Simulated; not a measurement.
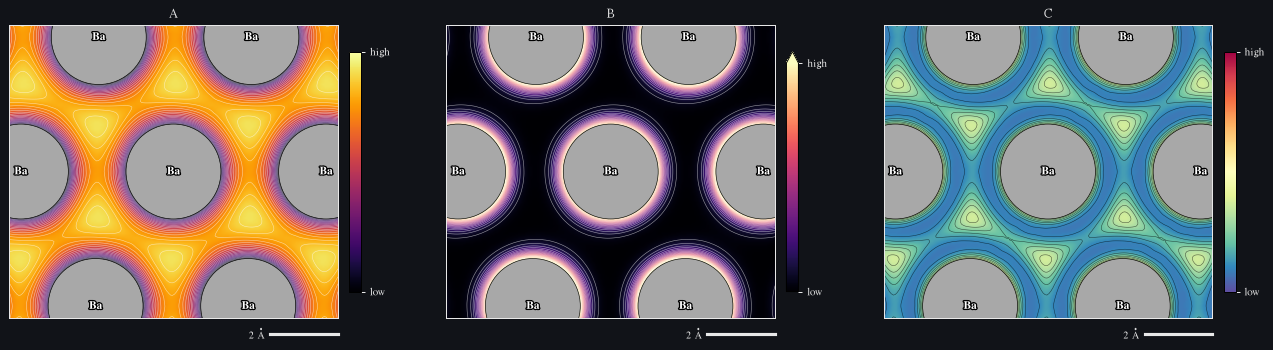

Ba: 3 fields on the (001) plane of the conventional cell, with unlabelled colour scales. Grey discs cover the atomic cores.

Space group P-1; a structure from a database of computed crystals, not necessarily the ambient phase; changed on purpose from its base cell (cell strained at random at fixed volume).

Computed with an electronic-structure code, Kohn-Sham DFT of a periodic cell, RPBE with D4, spin-orbit coupling, built-in PAW.

Question: The panels show electron localisation function, electrostatic potential energy of an electron and valence pseudo-density in some order. Assign them.

Answer: Panel A: electrostatic potential energy of an electron (low next to the atoms, rising into the space between them). Panel B: valence pseudo-density. Panel C: electron localisation function. From the grid: Ba–Ba (4.50 Å): ρ at the midpoint is about 0.04 e/Å³; the ELF is about 0.15 at the midpoint; no shared electron pair shows on this line. Ba–Ba (4.54 Å): ρ is about 0.03 e/Å³ halfway; the ELF is about 0.15 at the midpoint: no localised pair shows between them.

The run behind this took 29 s of wall time on 2 threads of Arm Neoverse N1. The host was shared, so the time is rough. The program was a development build.
